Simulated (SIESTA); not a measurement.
## A series of single points on Ni

System: Ni (P6₃/mmc, 2 atoms in the cell).
Method: Kohn-Sham DFT of a periodic cell, PBEsol, PseudoDojo 0.4 standard, converted to PSML, spin-polarised (SIESTA 5.4.2).

The 7 runs differ only in the geometry, by an even scaling of the cell at fixed fractional positions. The structure derives from a Materials Project entry.

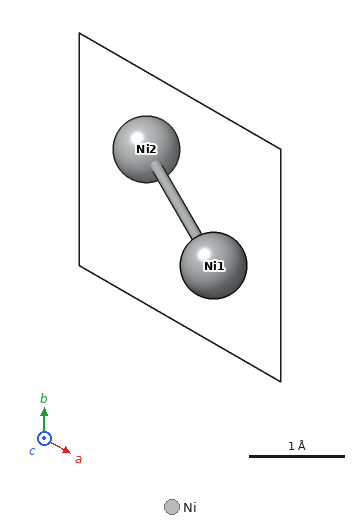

Figure 1. The structure of run 4 (ball-and-stick view of the cell of the calculation, along the c axis; atoms are numbered from 1 in the order of the input).

### Input of run 4
```
SystemName                      Ni
SystemLabel                     Ni
NumberOfSpecies                 1
NumberOfAtoms                   2
%block ChemicalSpeciesLabel
  1  28 Ni
%endblock ChemicalSpeciesLabel

LatticeConstant                 1.0 Ang
%block LatticeVectors
     2.4480228978     0.0000000000     0.0000000000
    -1.2240114489     2.1200500186     0.0000000000
     0.0000000000     0.0000000000     4.0728075700
%endblock LatticeVectors
AtomicCoordinatesFormat         Fractional
%block AtomicCoordinatesAndAtomicSpecies
     0.6666666667     0.3333333333     0.7500000000  1  Ni
     0.3333333333     0.6666666667     0.2500000000  1  Ni
%endblock AtomicCoordinatesAndAtomicSpecies

%block kgrid.MonkhorstPack
   12   0   0  0.0
    0  12   0  0.0
    0   0   7  0.0
%endblock kgrid.MonkhorstPack
XC.Functional                   GGA
XC.Authors                      PBEsol
PAO.BasisSize                   DZP
PAO.EnergyShift                 0.003 Ry
Mesh.Cutoff                     800 Ry
Spin                            polarized
%block DM.InitSpin
    1   1.000
    2   1.000
%endblock DM.InitSpin
OccupationFunction              FD
ElectronicTemperature           0.05 eV
MaxSCFIterations                200
SCF.MustConverge                false
SCF.Mixer.Method                Pulay
SCF.Mixer.Weight                0.1
SCF.Mixer.History               10
SCF.DM.Tolerance                5.0e-05
SCF.H.Tolerance                 1.0e-03 eV
WriteForces                     true
Charge.Mulliken                 end
%block PAO.Basis
  Ni 5
  n=3 0 2
    2.437 0.000
  n=4 0 2
    7.067 0.000
  n=3 1 2
    2.721 0.000
  n=4 1 1
    7.067
  n=3 2 2
    4.466 0.000
%endblock PAO.Basis
```

Command:
```bash
siesta < Ni.fdf > Ni.out 2>&1
```

Lattice vectors (Å) and fractional positions of run 4:
```
   2.448023    0.000000    0.000000
  -1.224011    2.120050    0.000000
   0.000000    0.000000    4.072808
Ni  0.666667  0.333333  0.750000
Ni  0.333333  0.666667  0.250000
```

Run 6 differs from it as follows:
```diff
-     2.4480228978     0.0000000000     0.0000000000
-    -1.2240114489     2.1200500186     0.0000000000
-     0.0000000000     0.0000000000     4.0728075700
+     2.4802374197     0.0000000000     0.0000000000
+    -1.2401187098     2.1479486129     0.0000000000
+     0.0000000000     0.0000000000     4.1264032895
```

### Results, with one run withheld

| run | volume per atom (Å³) | free energy per atom, from the lowest run given (meV) | pressure (GPa) |
| --- | --- | --- | --- |
| 1 | 9.935 | 17.16 | 12.25 |
| 2 | 10.146 | 5.12 | 6.36 |
| 3 | 10.357 | 0.00 | 1.33 |
| 4 | 10.569 | 1.51 | −3.49 |
| 5 | 10.780 | 9.06 | −7.61 |
| 6 | 10.992 | ? | ? |
| 7 | 11.203 | 38.89 | −14.68 |

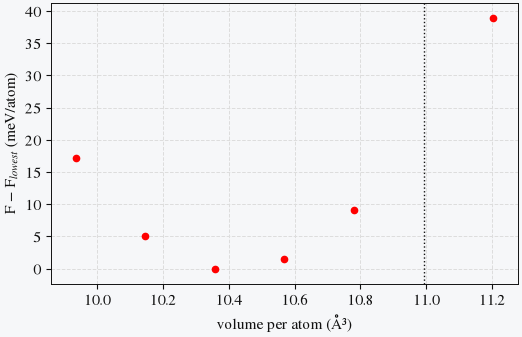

Figure 2. Free energy per atom of the runs given; the dotted line marks run 6.

Fit the runs given and predict run 6.

A cubic polynomial in V^(−2/3) (the Birch–Murnaghan form), fitted to the 6 runs given, misses them by at most 0.11 meV per atom. With x = V^(−2/3) − 0.20875 Å⁻², it reads F = 0.24961 − 784.19 x + 3.9117e+05 x² + 3.2959e+05 x³ (meV per atom). At run 6 it gives 21.62 meV per atom, and the run itself gives 21.53. The slope of the fit gives a pressure −dF/dV of −11.41 GPa there, and the run prints −11.44 GPa. The fit has its minimum at 10.410 Å³ per atom, where V d²F/dV² gives 236 GPa. Cell shape and fractional positions are held, so this is the stiffness under even scaling; the relaxed bulk modulus wasn't computed.

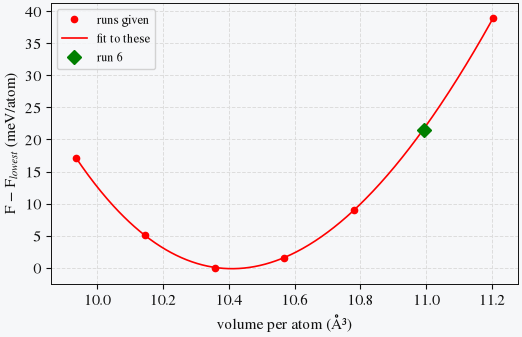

Figure 3. The fit and the withheld run.

### Some lines of the output (run 6)
```
[...]
outcell: Cell volume (Ang**3)        :     21.9831
stepf: Fermi-Dirac step function
siesta: Etot    =     -9120.325392
siesta: FreeEng =     -9120.352997
        iscf     Eharris(eV)        E_KS(eV)     FreeEng(eV)     dDmax    Ef(eV) dHmax(eV)
siesta: E_KS(eV) =            -9123.1516
siesta: E_KS - E_eggbox =     -9123.1516
siesta: Etot    =     -9123.151592
siesta: FreeEng =     -9123.187151
siesta:         Fermi =      -5.133891
siesta: Cell volume =         21.983094 Ang**3
    Orbital volume contribution        =           1.484763 eV
```

Notes: Points of doubt noted for this run: mulliken charges of long orbitals. With a small basis of atomic orbitals these values can differ much from converged plane-wave results.

Timing: 7 timed runs behind this (PBEsol single point; inputs of 2 atoms) needed 93 s to 2 min of wall time each (median 99 s), on one thread of Intel Xeon Platinum 8488C (Sapphire Rapids). The hosts were shared with other jobs.
